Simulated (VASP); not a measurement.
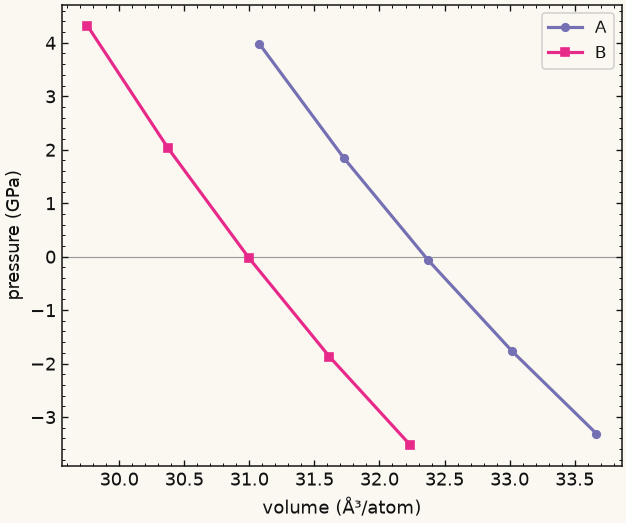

The figure shows the pressure against volume, with one curve for each functional, for WSeS (space group P3m1). The labels are replaced by letters. In alphabetical order the cases are: LDA; PBEsol.

Computed with VASP 6.6.1: plane-wave DFT, no spin polarisation; energies at scaled volumes of the given cell, shape and fractions fixed, counted from the fit's minimum, third-order Birch-Murnaghan fit. All runs: no spin polarisation.

k mesh 8×8×2; occupations Gaussian; smearing width 0.02 eV; wave cutoff 520 eV.

Question: Which letter stands for which functional?

Answer: A: PBEsol; B: LDA.

Limits of the calculation: the atomic fractions, and in a volume scan the shape, are frozen while scaling, which makes layered, chain and framework solids too stiff.

Run times: 12 timed runs behind this (inputs of 6 atoms) needed 41 s to 5 min of wall time each (median 54 s), on 2 MPI ranks of Intel Xeon 6975P-C (Granite Rapids). The hosts were shared with other jobs, which can slow a run.
